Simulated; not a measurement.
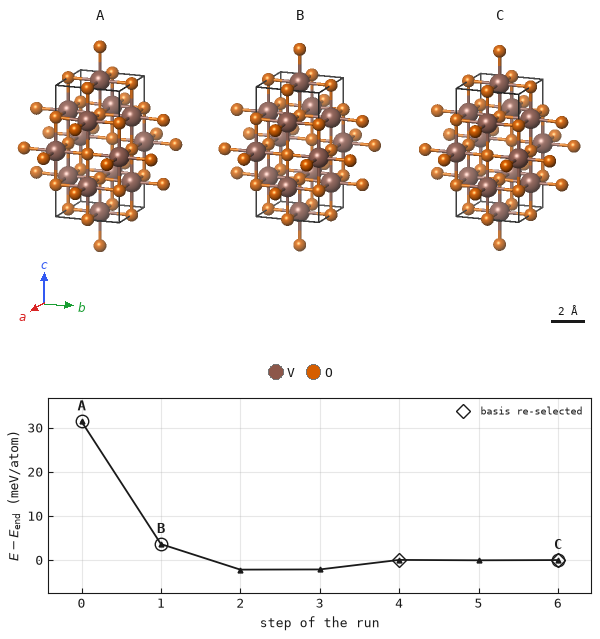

Frames of a relaxation of a crystal of V$_{3}$O$_{4}$ (set up in I4/mmm) (coarse preliminary run), marked on the history of the run. The picture is a ball-and-stick view of the conventional cell (2 times the calculation's cell), seen slightly off an axis. Lengths and directions refer to the drawn axes.

Case: 2 of 2 Li taken out, relaxed.

Method: DFT PBE+D3(BJ), scalar-relativistic, plane waves, PAW. (plane-wave cutoff 420 eV; k-point mesh 6 × 6 × 6; occupations gaussian; smearing width 0.1 eV; collinear spin; cell and atoms relaxed; force threshold 0.0325 eV/Å; at most 70 steps)

Question: Describe the path.

Answer: Over 4 accepted moves (6 points after the start) the energy falls by 31.4 meV per atom. The largest force component goes from 0.65 to 0.0004 eV/Å. Pressure: −13.82 GPa at the start and −0.01 GPa at the end. The SCF was repeated twice at an unchanged geometry on a basis and grid sized afresh for the cell, which shifted the energy by 2.2 meV per atom at most. The largest moves relative to the cell, 0.011 Å, are those of O atoms. V stays in place. Cell: a = b 4.131 → 4.051 Å (−1.9 %), c 8.219 → 7.996 Å (−2.7 %). Volume −6.5 %. Near-neighbour distances that change, for instance: O–V 2.109 → 2.041 Å, V–V 2.914 → 2.846 Å, V–V 2.921 → 2.864 Å, O–V 2.055 → 1.999 Å. The space group stays I4/mmm (No. 139). The run took 65 s on 2 threads of Arm Neoverse V1 (shared host), peak memory 0.48 GiB. Energy changes below include the shifts from bases selected anew. From step 0 to 1: volume −3.9 %, energy −27.8 meV per atom. From step 1 to 6: volume −2.6 %, energy −3.6 meV per atom.

| step | E − E(0), meV/atom | largest force component, eV/Å | pressure, GPa | volume, Å³/atom | note |
| --- | --- | --- | --- | --- | --- |
| 0 | 0.00 | 0.6512 | -13.82 | 10.019 |  |
| 1 | -27.80 | 0.2689 | -5.70 | 9.625 |  |
| 2 | -33.59 | 0.0371 | 0.77 | 9.364 |  |
| 3 | -33.55 | 0.0203 | 0.02 | 9.387 |  |
| 4 | -31.39 | 0.0208 | -0.38 | 9.387 | same geometry, new basis |
| 5 | -31.48 | 0.0004 | 0.00 | 9.373 |  |
| 6 | -31.43 | 0.0004 | -0.01 | 9.373 | same geometry, new basis |
